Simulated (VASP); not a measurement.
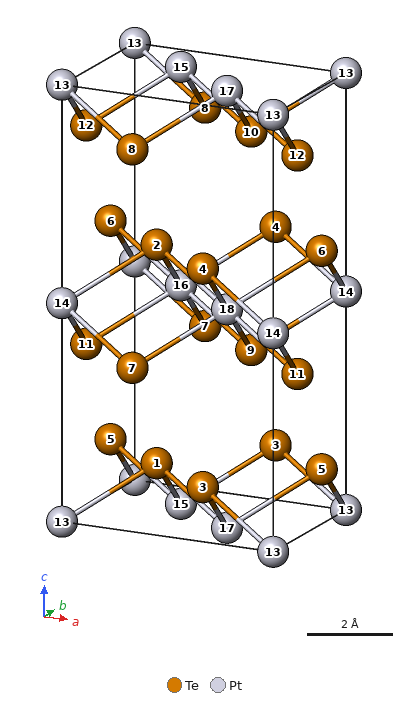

Figure 1. The input geometry (ball-and-stick view of the cell of the calculation, seen slightly off an axis; atoms are numbered from 1 in the order of the input).

**Core levels calculation of PtTe2 (part 1 of 3)**

System: PtTe2 (P-3m1, 18 atoms in the cell).
Method: Kohn-Sham DFT of a periodic cell, PBEsol, VASP PAW PBE potentials, recommended, no spin polarisation (VASP 6.6.1).

The structure derives from an entry of the Crystallography Open Database.

INCAR
```
SYSTEM = Te2Pt
PREC = Accurate ; ENCUT = 520
EDIFF = 1E-6 ; ISMEAR = 1
SIGMA = 0.1 ; LREAL = .FALSE.
LASPH = .TRUE. ; NELM = 100
ALGO = Fast ; ISIF = 2
LWAVE = .FALSE. ; LCHARG = .FALSE.
GGA = PS ; ICORELEVEL = 1
KPAR = 4
```

KPOINTS
```
Automatic mesh
0
G
  8 8 5
  0 0 0
```

POSCAR
```
Te2Pt
1.0
    6.0150000000      3.4727618690      0.0000000000
   -6.0150000000      3.4727618690      0.0000000000
    0.0000000000      0.0000000000     10.4020000000
Te Pt
12 6
Direct
    0.3333333333      0.3333333334      0.1250000000
    0.3333333333      0.3333333334      0.6250000000
    0.6666666667      0.0000000000      0.1250000000
    0.6666666667      0.0000000000      0.6250000000
    0.0000000000      0.6666666667      0.1250000000
    0.0000000000      0.6666666667      0.6250000000
    0.3333333333      1.0000000000      0.3750000000
    0.3333333333      1.0000000000      0.8750000000
    0.6666666667      0.6666666666      0.3750000000
    0.6666666667      0.6666666666      0.8750000000
    0.0000000000      0.3333333333      0.3750000000
    0.0000000000      0.3333333333      0.8750000000
    0.0000000000      0.0000000000      0.0000000000
    0.0000000000      0.0000000000      0.5000000000
    0.3333333333      0.6666666667      0.0000000000
    0.3333333333      0.6666666667      0.5000000000
    0.6666666667      0.3333333333      0.0000000000
    0.6666666667      0.3333333333      0.5000000000
```

Machine: 4 threads of AMD EPYC (Zen 5), 450 GiB of memory available, shared host.

Run as:
```bash
cat potpaw_PBE.64/Te/POTCAR potpaw_PBE.64/Pt/POTCAR > POTCAR
mpirun -np 4 vasp_std > vasp.out
```

OSZICAR
```
N       E                     dE             d eps       ncg     rms          rms(c)
DAV:   1     0.746788827108E+03    0.74679E+03   -0.55721E+04  6320   0.145E+03
DAV:   2    -0.354882517725E+02   -0.78228E+03   -0.75505E+03  7432   0.253E+02
DAV:   3    -0.924181353053E+02   -0.56930E+02   -0.55296E+02  7400   0.643E+01
DAV:   4    -0.941558973451E+02   -0.17378E+01   -0.17114E+01  7600   0.117E+01
DAV:   5    -0.942018287976E+02   -0.45931E-01   -0.45880E-01  7338   0.202E+00    0.354E+01
RMM:   6    -0.920489348261E+02    0.21529E+01   -0.14646E+01  6321   0.114E+01    0.214E+01
RMM:   7    -0.915123018129E+02    0.53663E+00   -0.32827E+00  6328   0.548E+00    0.860E+00
RMM:   8    -0.912496990272E+02    0.26260E+00   -0.72744E-01  6558   0.305E+00    0.756E-01
RMM:   9    -0.912576437602E+02   -0.79447E-02   -0.18513E-01  6917   0.106E+00    0.615E-01
RMM:  10    -0.912561818941E+02    0.14619E-02   -0.45866E-02  6710   0.714E-01    0.271E-01
RMM:  11    -0.912555521630E+02    0.62973E-03   -0.81274E-03  7257   0.236E-01    0.683E-02
RMM:  12    -0.912557078826E+02   -0.15572E-03   -0.20923E-03  7615   0.114E-01    0.683E-02
RMM:  13    -0.912557486714E+02   -0.40789E-04   -0.35668E-04  8186   0.428E-02    0.824E-02
RMM:  14    -0.912557067592E+02    0.41912E-04   -0.61407E-05  7095   0.263E-02    0.653E-02
RMM:  15    -0.912556893340E+02    0.17425E-04   -0.44012E-05  6972   0.201E-02    0.396E-02
RMM:  16    -0.912556877004E+02    0.16337E-05   -0.59669E-06  6091   0.687E-03    0.348E-02
RMM:  17    -0.912556869519E+02    0.74841E-06   -0.14931E-06  3942   0.317E-03
   1 F= -.91255687E+02 E0= -.91256697E+02  d E =0.303035E-02
```

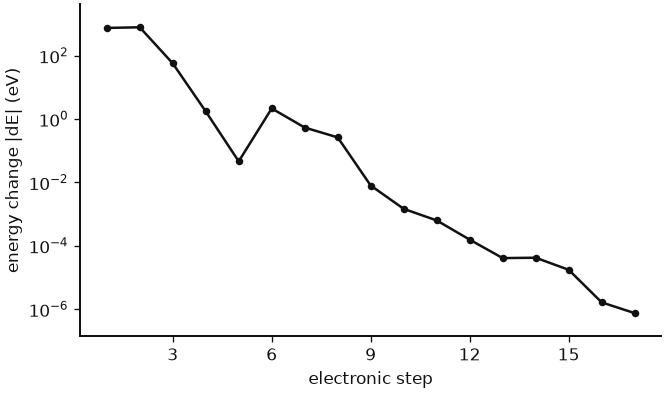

Figure 2. Convergence of the self-consistent field: energy change |dE| against the electronic step. It takes 17 electronic steps. The density is held fixed in the first few steps, and dE rises again when its update begins.

Parts of OUTCAR
```
SYSTEM = Te2Pt
   PREC = Accurate
   ENCUT = 520
   EDIFF = 1E-6
   ISMEAR = 1
   LREAL = .FALSE.
   LASPH = .TRUE.
   NELM = 100
   ISIF = 2
   GGA = PS

 ion  position               nearest neighbor table
   1  0.333  0.333  0.125-  15 2.66  13 2.66  17 2.66  12 3.48  11 3.48  10 3.48   9 3.48   8 3.48
                             7 3.48
   2  0.333  0.333  0.625-  16 2.66  14 2.66  18 2.66  12 3.48  11 3.48  10 3.48   9 3.48   8 3.48
                             7 3.48
   3  0.667  0.000  0.125-  13 2.66  17 2.66  15 2.66  12 3.48  11 3.48  10 3.48   9 3.48   8 3.48
                             7 3.48
   4  0.667  0.000  0.625-  14 2.66  18 2.66  16 2.66  12 3.48  11 3.48  10 3.48   9 3.48   8 3.48
                             7 3.48
   5  0.000  0.667  0.125-  13 2.66  15 2.66  17 2.66  10 3.48   9 3.48   8 3.48   7 3.48  12 3.48
                            11 3.48
   6  0.000  0.667  0.625-  14 2.66  16 2.66  18 2.66  10 3.48   9 3.48   8 3.48   7 3.48  12 3.48
                            11 3.48
   7  0.333  0.000  0.375-  14 2.66  16 2.66  18 2.66   6 3.48   5 3.48   2 3.48   1 3.48   4 3.48
                             3 3.48
   8  0.333  0.000  0.875-  13 2.66  15 2.66  17 2.66   6 3.48   5 3.48   2 3.48   1 3.48   4 3.48
                             3 3.48
   9  0.667  0.667  0.375-  18 2.66  14 2.66  16 2.66   6 3.48   5 3.48   2 3.48   1 3.48   4 3.48
                             3 3.48
  10  0.667  0.667  0.875-  17 2.66  13 2.66  15 2.66   6 3.48   5 3.48   2 3.48   1 3.48   4 3.48
                             3 3.48
  11  0.000  0.333  0.375-  14 2.66  18 2.66  16 2.66   2 3.48   1 3.48   4 3.48   3 3.48   6 3.48
                             5 3.48
  12  0.000  0.333  0.875-  13 2.66  17 2.66  15 2.66   2 3.48   1 3.48   4 3.48   3 3.48   6 3.48
                             5 3.48
  13  0.000  0.000  0.000-   3 2.66   5 2.66   8 2.66  12 2.66  10 2.66   1 2.66
  14  0.000  0.000  0.500-   4 2.66   6 2.66   7 2.66  11 2.66   9 2.66   2 2.66
  15  0.333  0.667  0.000-   5 2.66   8 2.66   1 2.66   3 2.66  12 2.66  10 2.66
  16  0.333  0.667  0.500-   6 2.66   7 2.66   2 2.66   4 2.66  11 2.66   9 2.66
  17  0.667  0.333  0.000-   3 2.66  12 2.66  10 2.66   5 2.66   8 2.66   1 2.66
  18  0.667  0.333  0.500-   4 2.66  11 2.66   9 2.66   6 2.66   7 2.66   2 2.66

  LATTYP: Found a hexagonal cell.
 ALAT       =     6.9455237383
 C/A-ratio  =     1.4976552370

  Lattice vectors:

 A1 = (   6.0150000000,   3.4727618690,   0.0000000000)
 A2 = (  -6.0150000000,   3.4727618690,   0.0000000000)
 A3 = (   0.0000000000,   0.0000000000,  10.4020000000)

Analysis of symmetry for initial positions (statically):
=====================================================================
 Subroutine PRICEL returns following result:

  LATTYP: Found a hexagonal cell.
 ALAT       =     4.0099999994
 C/A-ratio  =     1.2970074815

  Lattice vectors:

 A1 = (  -2.0049999992,  -3.4727618690,   0.0000000000)
 A2 = (   4.0099999996,   0.0000000000,   0.0000000000)
 A3 = (   0.0000000000,   0.0000000000,   5.2010000000)

   6 primitive cells build up your supercell.

 Routine SETGRP: Setting up the symmetry group for a
 hexagonal supercell.

 Subroutine GETGRP returns: Found 12 space group operations
 (whereof 12 operations were pure point group operations)
 out of a pool of 24 trial point group operations.

The static configuration has the point symmetry D_3d.

Analysis of symmetry for dynamics (positions and initial velocities):
=====================================================================
 Subroutine PRICEL returns following result:

  LATTYP: Found a hexagonal cell.
 ALAT       =     4.0099999994
 C/A-ratio  =     1.2970074815

  Lattice vectors:

 A1 = (  -2.0049999992,  -3.4727618690,   0.0000000000)
 A2 = (   4.0099999996,   0.0000000000,   0.0000000000)
 A3 = (   0.0000000000,   0.0000000000,   5.2010000000)

   6 primitive cells build up your supercell.

 Routine SETGRP: Setting up the symmetry group for a
 hexagonal supercell.

 Subroutine GETGRP returns: Found 12 space group operations
 (whereof 12 operations were pure point group operations)
 out of a pool of 24 trial point group operations.

The dynamic configuration has the point symmetry D_3d.

 Subroutine INISYM returns: Found 12 space group operations
 (whereof 12 operations are pure point group operations),
 and found     6 'primitive' translations

----------------------------------------------------------------------------------------

                                     Primitive cell

  volume of cell :      72.4280

  direct lattice vectors                    reciprocal lattice vectors
    -2.004999999 -3.472761869  0.000000000     0.000000000 -0.287955246  0.000000000
     4.010000000  0.000000000  0.000000000     0.249376559 -0.143977623  0.000000000
     0.000000000  0.000000000  5.201000000     0.000000000  0.000000000  0.192270717

  length of vectors
     4.009999999  4.010000000  5.201000000     0.287955246  0.287955246  0.192270717

  position of ions in fractional coordinates (direct lattice)
     0.333333333  0.666666667  0.250000000
     0.666666667  0.333333333  0.750000000
     0.000000000  1.000000000  0.000000000

  ion indices of the primitive-cell ions
   primitive index   ion index
                 1           1
                 2          11
                 3          15

----------------------------------------------------------------------------------------

 KPOINTS: Automatic mesh

Automatic generation of k-mesh.
 Grid dimensions read from file:
 generate k-points for:    8    8    5

 Generating k-lattice:

  Cartesian coordinates                     Fractional coordinates (reciprocal lattice)
     0.010390690  0.017997203  0.000000000     0.125000000 -0.000000000  0.000000000
    -0.010390690  0.017997203  0.000000000    -0.000000000  0.125000000  0.000000000
     0.000000000  0.000000000  0.019227072     0.000000000  0.000000000  0.200000000

  Length of vectors
     0.020781380  0.020781380  0.019227072

  Shift w.r.t. Gamma in fractional coordinates (k-lattice)
     0.000000000  0.000000000  0.000000000

 Subroutine IBZKPT returns following result:
 ===========================================

 Found     40 irreducible k-points:

 Following reciprocal coordinates:
            Coordinates               Weight
  0.000000  0.000000  0.000000      1.000000
  0.125000 -0.000000  0.000000      6.000000
  0.250000 -0.000000  0.000000      6.000000
  0.375000 -0.000000  0.000000      6.000000
  0.500000 -0.000000  0.000000      3.000000
  0.125000  0.125000  0.000000      6.000000
  0.250000  0.125000  0.000000     12.000000
  0.375000  0.125000  0.000000     12.000000
  0.250000  0.250000  0.000000      6.000000
  0.375000  0.250000  0.000000      6.000000
  0.000000  0.000000  0.200000      2.000000
  0.125000 -0.000000  0.200000     12.000000
  0.250000 -0.000000  0.200000     12.000000
  0.375000 -0.000000  0.200000     12.000000
  0.500000 -0.000000  0.200000      6.000000
  0.125000  0.125000  0.200000      6.000000
 -0.125000  0.250000  0.200000      6.000000
  0.250000  0.125000  0.200000     12.000000
 -0.125000  0.375000  0.200000     12.000000
  0.375000  0.125000  0.200000     12.000000
 -0.125000  0.500000  0.200000     12.000000
  0.250000  0.250000  0.200000      6.000000
 -0.250000  0.500000  0.200000      6.000000
  0.375000  0.250000  0.200000      6.000000
 [... further k-points ...]
   k-points           NKPTS =     40   k-points in BZ     NKDIM =     40   number of bands    NBANDS=     79
   number of dos      NEDOS =    301   number of ions     NIONS =     18
   total plane-waves  NPLWV = 233280
   dimension x,y,z NGX =    54 NGY =   54 NGZ =   80
   dimension x,y,z NGXF=   108 NGYF=  108 NGZF=  160
   ions per type =              12   6
   NGX,Y,Z   is equivalent  to a cutoff of  12.93, 12.93, 12.79 a.u.
   NGXF,Y,Z  is equivalent  to a cutoff of  25.85, 25.85, 25.57 a.u.
 SYSTEM =  Te2Pt
   PREC   = accura    normal or accurate (medium, high low for compatibility)
   ISTART =      0    job   : 0-new  1-cont  2-samecut
   ICHARG =      2    charge: 1-file 2-atom 10-const
   ISPIN  =      1    spin polarized calculation?
   LNONCOLLINEAR =      F non collinear calculations
   LSORBIT =      F    spin-orbit coupling
   LASPH  =      T    aspherical Exc in radial PAW
   ENCUT  =  520.0 eV  38.22 Ry    6.18 a.u.  12.91 12.91 19.34*2*pi/ulx,y,z
   NELM   =    100;   NELMIN=  2; NELMDL= -5     # of ELM steps
   EDIFF  = 0.1E-05   stopping-criterion for ELM
   LREAL  =      F    real-space projection
   EDIFFG = 0.1E-04   stopping-criterion for IOM
   NSW    =      0    number of steps for IOM
   IBRION =     -1    ionic relax: 0-MD 1-quasi-New 2-CG
   NFREE  =      0    steps in history (QN), initial steepest desc. (CG)
   ISIF   =      2    stress and relaxation
   ISYM   =      2    0-nonsym 1-usesym 2-fastsym
   POTIM  = 0.5000    time-step for ionic-motion
   TEBEG  =    0.0;   TEEND  =   0.0 temperature during run
   PSTRESS=    0.0 pullay stress
   NELECT =     132.0000    total number of electrons
   NUPDOWN=      -1.0000    fix difference up-down
   EMIN   =  10.00;   EMAX   =-10.00  energy-range for DOS
   EFERMI =   0.00;   METHOD = LEGACY
   ISMEAR =     1;   SIGMA  =   0.10  broadening in eV -4-tet -1-fermi 0-gaus
   EFERMI_NEDOS =   21; number of points for ismear=-14 and -15
   IALGO  =     68    algorithm
   IMIX   =      4    mixing-type and parameters
     AMIX     =   0.40;   BMIX     =  1.00
     AMIX_MAG =   1.60;   BMIX_MAG =  1.00
  volume/ion in A,a.u.               =      24.14       162.92
  Fermi-wavevector in a.u.,A,eV,Ry     =   1.100475  2.079597 16.477281  1.211046
  Thomas-Fermi vector in A             =   2.236887
   LORBIT       =      0    0 simple, 1 ext, 2 COOP (PROOUT), +10 PAW based schemes
   GGA     = PS    functional components
   LHFCALC =     F    Hartree Fock is set to
   AEXX    =    0.0000 exact exchange contribution
   IVDW    =     0    specifies the selected vdW correction
   LEPSILON=     F    determine dielectric tensor
   LRPA    =     F    only Hartree local field effects (RPA)
 non-spin polarized calculation
```

The VASP run behind this (18 atoms in its input) needed 5.7 min of wall time on 4 MPI ranks of AMD EPYC 9R45 (Zen 5). The machine was shared with other jobs, which can slow a run.
